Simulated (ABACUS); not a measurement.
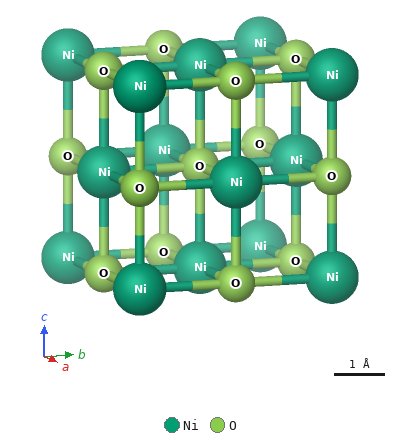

*The input geometry (ball-and-stick view of the cell 4 times as large as that of the calculation, set on its symmetry axes, seen slightly off an axis). An atom can appear more than once, as a periodic image.*

Near neighbours in the periodic cell (some may lie outside the picture): Ni has 6 O at 2.09 Å; O has 6 Ni at 2.09 Å.

Geometry relaxation, with input and output: NiO (part 1 of 4)

System: NiO (Fm-3m, 2 atoms in the cell).
Method: Kohn-Sham DFT of a periodic cell, PBE with D3, PseudoDojo NC SR 0.4.1 PBE standard, spin-polarised (ABACUS 3.10.1).

The structure derives from an entry of the Crystallography Open Database. It belongs to a series of runs on one base structure; here: dispersion = D3.

## The program's output
```
ABACUS v3.10.1

               Atomic-orbital Based Ab-initio Computation at UStc

 ------------------------------------------------------------------------------------

 READING GENERAL INFORMATION
                           global_out_dir = OUT.NiO/
                           global_in_card = INPUT
                               pseudo_dir = ./
                              orbital_dir = ./
                                    DSIZE = 4
                                    GSIZE = 1

 READING UNITCELL INFORMATION
                                    ntype = 2
                  lattice constant (Bohr) = 1.88973
              lattice constant (Angstrom) = 1

 READING ATOM TYPE 1
                               atom label = Ni
                      L=0, number of zeta = 3
                      L=1, number of zeta = 2
                      L=2, number of zeta = 2
                      L=3, number of zeta = 1
             number of atom for this type = 1
               magnetization of element 1 = 1

 READING ATOM TYPE 2
                               atom label = O
                      L=0, number of zeta = 2
                      L=1, number of zeta = 2
                      L=2, number of zeta = 1
             number of atom for this type = 1
               magnetization of element 2 = 0

                        TOTAL ATOM NUMBER = 2
DIRECT COORDINATES
    atom                   x                   y                   z     mag                  vx                  vy                  vz
taud_Ni1            0.0000000000        0.0000000000        0.0000000000  1.0000        0.0000000000        0.0000000000        0.0000000000
taud_O1            0.5000000000        0.5000000000        0.5000000000  0.0000        0.0000000000        0.0000000000        0.0000000000

                          Volume (Bohr^3) = 122.492
                             Volume (A^3) = 18.1514

 Lattice vectors: (Cartesian coordinate: in unit of a_0)
                   +0             +2.0859             +2.0859
              +2.0859                  +0             +2.0859
              +2.0859             +2.0859                  +0
 Reciprocal vectors: (Cartesian coordinate: in unit of 2 pi/a_0)
            -0.239704           +0.239704           +0.239704
            +0.239704           -0.239704           +0.239704
            +0.239704           +0.239704           -0.239704
 The esolver type has been set to : ksdft_lcao

                PAO radial cut off (Bohr) = 7

 Read in pseudopotential file is Ni.upf
                     pseudopotential type = NC
          exchange-correlation functional = PBE
                 nonlocal core correction = 1
                        valence electrons = 18
                                     lmax = 2
                           number of zeta = 4
                     number of projectors = 6
                           L of projector = 0
                           L of projector = 0
                           L of projector = 1
                           L of projector = 1
                           L of projector = 2
                           L of projector = 2
                PAO radial cut off (Bohr) = 7

 Read in pseudopotential file is O.upf
                     pseudopotential type = NC
          exchange-correlation functional = PBE
                 nonlocal core correction = 1
                        valence electrons = 6
                                     lmax = 2
                           number of zeta = 2
                     number of projectors = 5
                           L of projector = 0
                           L of projector = 0
                           L of projector = 1
                           L of projector = 1
                           L of projector = 2
     initial pseudo atomic orbital number = 14
 The readin total magnetization is 1

 SETUP THE ELECTRONS NUMBER
            electron number of element Ni = 18
      total electron number of element Ni = 18
             electron number of element O = 6
       total electron number of element O = 6
            AUTOSET number of electrons:  = 24
                           occupied bands = 12
                                   NLOCAL = 39
                                   NBANDS = 17
                                   NBANDS = 17
                                   NLOCAL = 39

%%%%%%%%%%%%%%%%%%%%%%%%%%%%%%%%%%%%%%%%%%%%%%%%%%%%%%%%%%%%%%%%%%%%%%%%%%%%%%%%%%%%%%%%%%%%%%%%%%%%%%%%%%
 Warning: the number of valence electrons in pseudopotential > 10 for Ni: [Ar] 3d8 4s2
 Pseudopotentials with additional electrons can yield (more) accurate outcomes, but may be less efficient.
 If you're confident that your chosen pseudopotential is appropriate, you can safely ignore this warning.
%%%%%%%%%%%%%%%%%%%%%%%%%%%%%%%%%%%%%%%%%%%%%%%%%%%%%%%%%%%%%%%%%%%%%%%%%%%%%%%%%%%%%%%%%%%%%%%%%%%%%%%%%%

 SETUP THE PLANE WAVE BASIS
 energy cutoff for charge/potential (unit:Ry) = 400
            fft grid for charge/potential = [ 36, 36, 36 ]
                        fft grid division = [ 3, 3, 3 ]
        big fft grid for charge/potential = [ 12, 12, 12 ]
                                     nbxx = 432
                                     nrxx = 11664

 SETUP PLANE WAVES FOR CHARGE/POTENTIAL
                    number of plane waves = 16529
                         number of sticks = 847

 PARALLEL PW FOR CHARGE/POTENTIAL
     PROC   COLUMNS(POT)             PW
        1            212           4133
        2            212           4134
        3            211           4129
        4            212           4133
 --------------- sum -------------------
        4            847          16529
                            number of |g| = 211
                                  max |g| = 36.0838
                                  min |g| = 0.172375

----------- Double Check Mixing Parameters Begin ------------
mixing_type: broyden
mixing_beta: 0.4
mixing_gg0: 1
mixing_gg0_min: 0.1
mixing_beta_mag: 1.6
mixing_gg0_mag: 0
mixing_ndim: 8
----------- Double Check Mixing Parameters End ------------

 LATTICE VECTORS: (CARTESIAN COORDINATE: IN UNIT OF A0)
                   +0             +2.0859             +2.0859
              +2.0859                  +0             +2.0859
              +2.0859             +2.0859                  +0
                       right hand lattice = 1
                                   NORM_A = 2.94991
                                   NORM_B = 2.94991
                                   NORM_C = 2.94991
                           ALPHA (DEGREE) = 60
                           BETA  (DEGREE) = 60
                           GAMMA (DEGREE) = 60

 The lattice vectors have been changed (STRU_SIMPLE.cif)

(for optimal symmetric configuration:)
                             BRAVAIS TYPE = 3
                     BRAVAIS LATTICE NAME = 03. Cubic F (face-centered)
                                    ibrav = 3
                                    IBRAV = 3
                                  BRAVAIS = FACE CENTERED CUBIC
                       LATTICE CONSTANT A = 4.1718
Original cell was already a primitive cell.
                        ROTATION MATRICES = 48
              PURE POINT GROUP OPERATIONS = 48
                   SPACE GROUP OPERATIONS = 48
                              POINT GROUP = O_h
               POINT GROUP IN SPACE GROUP = O_h

 SETUP K-POINTS
                                    nspin = 2
                   Input type of k points = Monkhorst-Pack(Gamma)
                                   nkstot = 512
                       right hand lattice = 1
(for reciprocal lattice: )
                             BRAVAIS TYPE = 2
                     BRAVAIS LATTICE NAME = 02. Cubic I (body-centered)
                                    ibrav = 2
                       right hand lattice = 1
(for k-lattice: )
                             BRAVAIS TYPE = 2
                     BRAVAIS LATTICE NAME = 02. Cubic I (body-centered)
                                    ibrav = 2
                       right hand lattice = 1
                        ROTATION MATRICES = 48
                               nkstot_ibz = 29
K-POINTS REDUCTION ACCORDING TO SYMMETRY
     IBZ    DIRECT_X    DIRECT_Y    DIRECT_Z  WEIGHT  ibz2bz
       1  0.00000000  0.00000000  0.00000000  0.0020       0
       2  0.12500000  0.12500000  0.12500000  0.0156       1
       3  0.25000000  0.25000000  0.25000000  0.0156       2
       4  0.37500000  0.37500000  0.37500000  0.0156       3
       5  0.50000000  0.50000000  0.50000000  0.0078       4
       6  0.12500000  0.12500000  0.00000000  0.0117       9
       7  0.25000000  0.25000000  0.12500000  0.0469      10
       8  0.37500000  0.37500000  0.25000000  0.0469      11
       9  0.50000000  0.50000000  0.37500000  0.0469      12
      10  0.50000000  0.37500000  0.37500000  0.0469      13
      11  0.37500000  0.25000000  0.25000000  0.0469      14
      12  0.12500000  0.12500000  0.25000000  0.0234      15
      13  0.25000000  0.25000000  0.00000000  0.0117      18
      14  0.37500000  0.37500000  0.12500000  0.0469      19
      15  0.50000000  0.50000000  0.25000000  0.0469      20
      16 -0.37500000  0.37500000  0.37500000  0.0469      21
      17  0.50000000  0.25000000  0.25000000  0.0234      22
      18  0.37500000  0.37500000  0.00000000  0.0117      27
      19  0.50000000  0.50000000  0.12500000  0.0469      28
      20 -0.25000000  0.37500000  0.37500000  0.0234      29
      21  0.50000000  0.50000000  0.00000000  0.0059      36
      22  0.37500000  0.25000000  0.12500000  0.0469      83
      23  0.50000000  0.37500000  0.25000000  0.0938      84
      24  0.50000000  0.37500000 -0.37500000  0.0469      85
      25  0.50000000  0.37500000  0.12500000  0.0469      92
      26  0.50000000  0.37500000 -0.25000000  0.0938      93
      27 -0.37500000  0.37500000  0.25000000  0.0469      94
      28 -0.12500000  0.50000000  0.37500000  0.0234     101
      29  0.50000000  0.25000000 -0.25000000  0.0117     166

                               nkstot now = 29
[... K-POINTS DIRECT COORDINATES: 29 rows ...]

           k-point number in this process = 29
       minimum distributed K point number = 29
[... stars of the k points ...]
                             nks(nspin=2) = 58
                          nkstot(nspin=2) = 58

[... K-POINTS CARTESIAN COORDINATES: 58 rows ...]

[... K-POINTS DIRECT COORDINATES: 58 rows ...]

 SETUP PLANE WAVES FOR WAVE FUNCTIONS
     energy cutoff for wavefunc (unit:Ry) = 100
              fft grid for wave functions = [ 36, 36, 36 ]
                    number of plane waves = 2741
                         number of sticks = 253

 PARALLEL PW FOR WAVE FUNCTIONS
     PROC   COLUMNS(POT)             PW
        1             64            688
        2             63            684
        3             63            685
        4             63            684
 --------------- sum -------------------
        4            253           2741

 SET NONLOCAL PSEUDOPOTENTIAL PROJECTORS
 SET NONLOCAL PSEUDOPOTENTIAL PROJECTORS
 max number of nonlocal projetors among all species is 6

 -------------------------------------------
 STEP OF RELAXATION : 1
 -------------------------------------------

DFT-D3 Dispersion correction parameters autoset
----------------------------------
 Parameters  Original   Autoset
----------------------------------
         s6    default     1.0000
         s8    default     0.7220
         a1    default     1.2170
         a2    default     1.0000
----------------------------------
XC functional: pbe

 SETUP SEARCHING RADIUS FOR PROGRAM TO SEARCH ADJACENT ATOMS
                  longest orb rcut (Bohr) = 7
   longest nonlocal projector rcut (Bohr) = 1.7
                     search radius (Bohr) = 17.4
              searching radius is (Bohr)) = 17.4
         searching radius unit is (Bohr)) = 1.89
                         PeriodicBoundary = 1
                        Radius(unit:lat0) = 9.21
                                   glayer = [ 5, 5, 5 ]
                             glayer_minus = [ 4, 4, 4 ]

Find the coordinate range of the input atom(unit:lat0).
                                  min_tau = [ -16.7, -16.7, -16.7 ]
                                  max_tau = [ 18.8, 18.8, 18.8 ]
                                BoxNumber = [ 9, 9, 9 ]

 SETUP EXTENDED REAL SPACE GRID FOR GRID INTEGRATION
                          real space grid = [ 36, 36, 36 ]
                 big cell numbers in grid = [ 12, 12, 12 ]
             meshcell numbers in big cell = [ 3, 3, 3 ]
                        extended fft grid = [ 19, 19, 19 ]
                dimension of extened grid = [ 51, 51, 51 ]
                            UnitCellTotal = 125
              Atom number in sub-FFT-grid = 2
    Local orbitals number in sub-FFT-grid = 39
                                ParaV.nnr = 35548
                                 init_chg = atomic

 LCAO ALGORITHM --------------- ION=   1  ELEC=   1--------------------------------
          total magnetism (Bohr mag/cell) = 0.832557
       absolute magnetism (Bohr mag/cell) = 0.832916
                        nelec for spin up = 12.4163
                      nelec for spin down = 11.5837

 Density error is 0.0738447219097
----------------------------------------------------------
     Energy           Rydberg                 eV
----------------------------------------------------------
 E_KohnSham     -368.5674898146      -5014.6179590353
 E_Harris       -366.8049685667      -4990.6376272176
 E_Fermi        1.0187103382         13.8602652116
----------------------------------------------------------

 LCAO ALGORITHM --------------- ION=   1  ELEC=   2--------------------------------
          total magnetism (Bohr mag/cell) = 0.964893
       absolute magnetism (Bohr mag/cell) = 0.965451
                        nelec for spin up = 12.4824
                      nelec for spin down = 11.5176

 Density error is 0.032094957942
----------------------------------------------------------
     Energy           Rydberg                 eV
----------------------------------------------------------
 E_KohnSham     -368.5841311528      -5014.8443760570
 E_Harris       -366.6301909743      -4988.2596560793
 E_Fermi        1.0538899392         14.3389082379
----------------------------------------------------------

 LCAO ALGORITHM --------------- ION=   1  ELEC=   3--------------------------------
          total magnetism (Bohr mag/cell) = 1.12318
       absolute magnetism (Bohr mag/cell) = 1.12454
                        nelec for spin up = 12.5616
                      nelec for spin down = 11.4384

 Density error is 0.0220938050457
----------------------------------------------------------
     Energy           Rydberg                 eV
----------------------------------------------------------
 E_KohnSham     -368.5860968065      -5014.8711201479
 E_Harris       -369.3153127468      -5024.7926120087
 E_Fermi        1.0858799828         14.7741551103
----------------------------------------------------------

 LCAO ALGORITHM --------------- ION=   1  ELEC=   4--------------------------------
          total magnetism (Bohr mag/cell) = 1.39999
       absolute magnetism (Bohr mag/cell) = 1.4018
                        nelec for spin up = 12.7
                      nelec for spin down = 11.3

 Density error is 0.00777670554859
----------------------------------------------------------
     Energy           Rydberg                 eV
----------------------------------------------------------
 E_KohnSham     -368.5896357083      -5014.9192693775
 E_Harris       -368.6568999513      -5015.8344463531
 E_Fermi        1.0820947887         14.7226549022
----------------------------------------------------------

 LCAO ALGORITHM --------------- ION=   1  ELEC=   5--------------------------------
          total magnetism (Bohr mag/cell) = 1.73209
       absolute magnetism (Bohr mag/cell) = 1.73593
                        nelec for spin up = 12.866
                      nelec for spin down = 11.134

 Density error is 0.00805759444718
----------------------------------------------------------
     Energy           Rydberg                 eV
----------------------------------------------------------
 E_KohnSham     -368.5921588864      -5014.9535989763
 E_Harris       -369.0742728807      -5021.5130963849
 E_Fermi        1.0851304981         14.7639578472
----------------------------------------------------------

 LCAO ALGORITHM --------------- ION=   1  ELEC=   6--------------------------------
          total magnetism (Bohr mag/cell) = 1.72681
       absolute magnetism (Bohr mag/cell) = 1.73056
                        nelec for spin up = 12.8634
                      nelec for spin down = 11.1366

 Density error is 0.00819162606269
----------------------------------------------------------
     Energy           Rydberg                 eV
----------------------------------------------------------
 E_KohnSham     -368.5898259920      -5014.9218583201
 E_Harris       -369.0792793673      -5021.5812131287
 E_Fermi        1.0851652312         14.7644304161
----------------------------------------------------------

 LCAO ALGORITHM --------------- ION=   1  ELEC=   7--------------------------------
          total magnetism (Bohr mag/cell) = 1.87208
       absolute magnetism (Bohr mag/cell) = 1.88529
                        nelec for spin up = 12.936
                      nelec for spin down = 11.064

 Density error is 0.0051811812236
```

The command was `OMP_NUM_THREADS=1 mpirun -np 4 abacus > log`.
